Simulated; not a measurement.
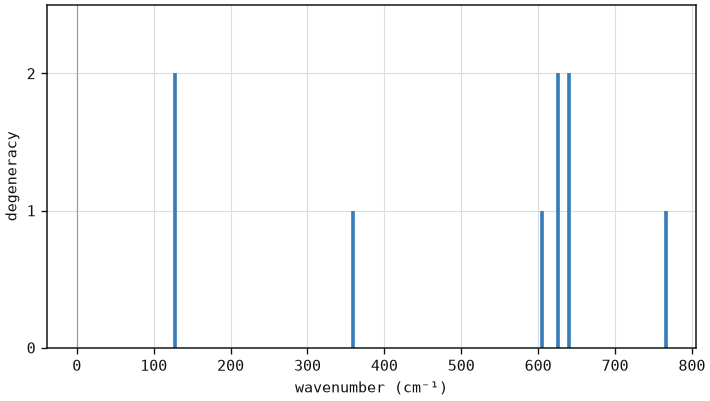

The plot gives the computed zone-centre optical phonon frequencies (the three acoustic modes are left out) for GaN, space group P6_3mc (No. 186).

Cell as given: a = 3.083 Å, b = 3.083 Å, c = 5.026 Å, α = 90.00°, β = 90.00°, γ = 120.00°; 4 atoms.

Computed with an electronic-structure code: harmonic phonon frequencies at the zone centre with atoms at rest in the given cell, without the long-range term of polar modes, the three translations left out, imaginary frequencies are negative; plane waves with PAW datasets, Γ-centred k mesh. Level: PBEsol, no spin polarisation.

```
      setting            value
  wave cutoff           420 eV
       k mesh          12×12×6
  occupations            fixed
     pressure           22 GPa
phonon method  linear response
```

This calculation gives: highest mode 766.6 cm⁻¹ and lowest optical mode 128.2 cm⁻¹.

Now the cell is expanded by 7.2 % in volume, to 11.09 Å³/atom, with shape and atoms relaxed (pressure 5 GPa against 22). Predict the effect.

The highest mode falls from 766.6 to 700.4 cm⁻¹ (−8.6 %) and the lowest optical mode rises from 128.2 to 135.0 cm⁻¹ (+5.3 %). The shift of the highest mode amounts to a Grüneisen parameter of 1.29.

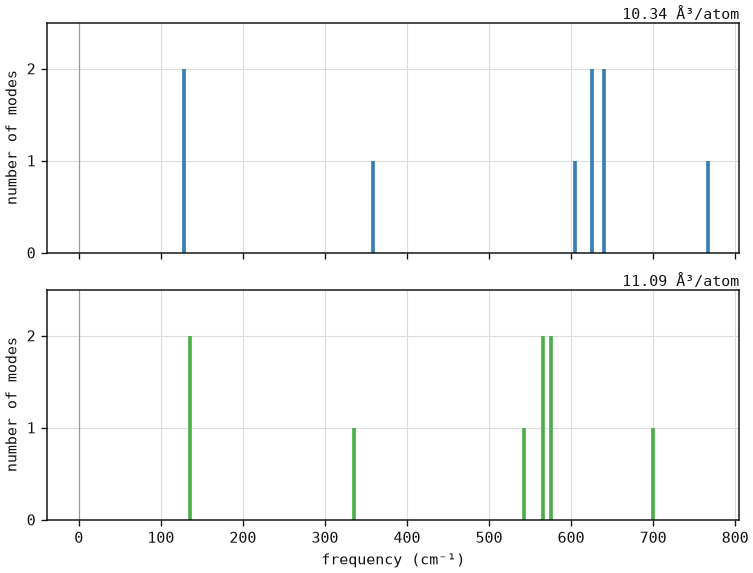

The two results together.

For both, limits of the calculation: response not fully shown to be converged on the k mesh.

Time and hardware: of two timed runs behind this (PBEsol phonon), the shorter needed 90 s of wall time and the longer 1.7 min, on one thread of AMD EPYC 9R45 (Zen 5). Launch command: `dft run input.yaml --threads 1 --pin off --max-ram 3072MiB --backend cpu --events-out ev --progress --plain --runs-dir out`. The hosts were shared with other jobs. The program was a development build.
